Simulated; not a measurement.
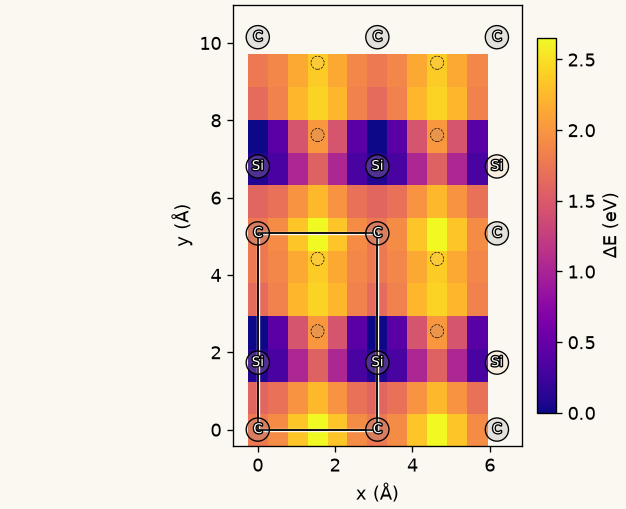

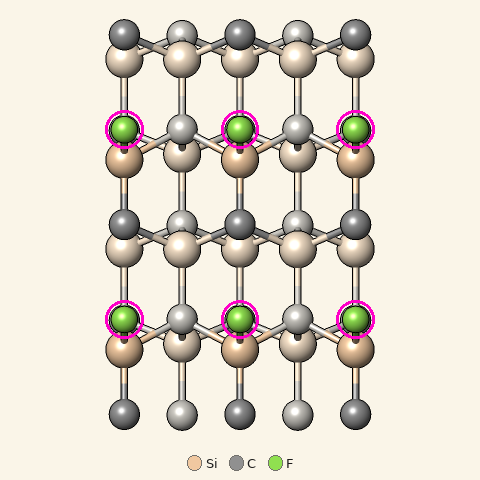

Energy landscape of F on a SiC(100) slab cut from the P6_3mc phase, its upper half relaxed before the scan (8 atoms of substrate and one adsorbate in a 1 × 1 cell). 
- F is moved over the surface cell; relaxed at each place: the height of the adsorbate's atoms; substrate rigid; the origin of the map has the adsorbate above C8.
- Places are given modulo a cell vector. The map is drawn in real space over the plane of the surface.
- Grid: 6 × 6 points; 24 points were computed and 12 follow by symmetry.
- Energies are in eV, from the lowest grid point.
- Energies and slopes of some neighbouring points disagree (a jump in structure or state, or too coarse a mesh). The magnetic moment jumps between some neighbouring points. With one adsorbate in each 1 × 1 cell, its nearest image is 3.1 Å away, so neighbouring adsorbates interact.
- Level of theory: DFT PBE, scalar-relativistic, plane waves, PAW. Settings: cutoff 420 eV, k-mesh 9×5×1, gaussian smearing 0.05 eV, spin-polarised.

In the figure: one coloured cell a grid point, labelled circles for the atoms of the top layer and small ones for the second layer, the outline of one cell of the 2 × 2 shown. The second picture is the structure at the lowest point; rings mark the moved atoms.

Question: Summarise what can be read from the map.

Answer: The lowest grid point is at (0/6, 3/6) of the cell vectors [nearest 1 Si at 1.68 Å]. The highest grid point, the trough between two rows of top atoms, over a third-layer C atom, (3/6, 0/6) of the cell vectors, lies 2.65 eV above the lowest. At the lowest point the adsorbate has 1 Si at 1.68 Å as nearest neighbours, at the highest 2 C at 2.25 Å. Its relaxed height above the top atom is 1.31 Å at the lowest and 1.63 Å at the highest point.

Grid values (eV):

```tsv
second ↓, first →	0/6	1/6	2/6	3/6	4/6	5/6
5/6	1.77	1.88	2.14	2.37	2.14	1.88
4/6	1.65	1.84	2.23	2.42	2.23	1.84
3/6	0.00	0.42	1.45	2.00	1.45	0.42
2/6	0.09	0.32	1.03	1.57	1.03	0.32
1/6	1.61	1.70	1.98	2.24	1.98	1.70
0/6	1.77	1.92	2.33	2.65	2.33	1.92
```

Time for the 24 points that were run: 32 min on 2 threads of Intel(R) Xeon(R) 6975P-C (Granite Rapids) (shared host).

PAW datasets: the set soft_1.
